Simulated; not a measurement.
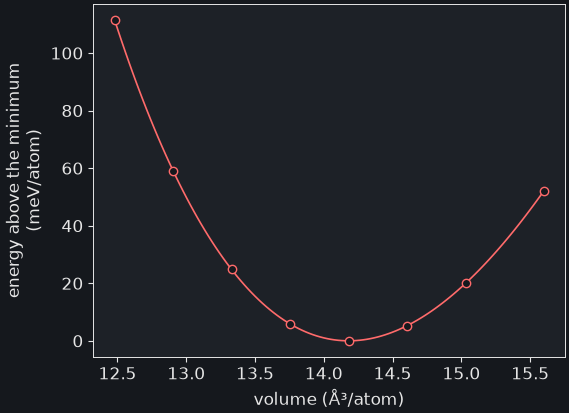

Plotted: energy above the minimum against volume.

Computed with an electronic-structure code: third-order Birch-Murnaghan fit to density functional energies at scaled volumes of the given relaxed cell, shape and atoms relaxed at each volume (as far as symmetry leaves them free); energies count from the fitted minimum; plane waves with PAW datasets, Γ-centred k mesh. Level: PBE, no spin polarisation.

Q: For which of these solids was it computed?
A. TiSi₂, Fddd (No. 70)
B. CaF₂, Pnma (No. 62)
C. Ta₂C, P-3m1 (No. 164)

A: A, TiSi₂: energy above the minimum from 0.0 meV/atom to 111.6 meV/atom, V0 14.18 Å³/atom, B0 139 GPa. The others give: CaF₂, energy above the minimum from −0.1 meV/atom to 50.7 meV/atom, V0 12.94 Å³/atom, B0 60.7 GPa; Ta₂C, energy above the minimum from 0.0 meV/atom to 201.1 meV/atom, V0 13.96 Å³/atom, B0 255 GPa.

Cost: 24 of the runs behind this (inputs of 3 to 12 atoms) took 45 s to 1.7 min of wall time each (median 72 s), on 1 to 2 threads of various Arm Neoverse and Intel Xeon processors. The hosts were shared, and the program was a development build.
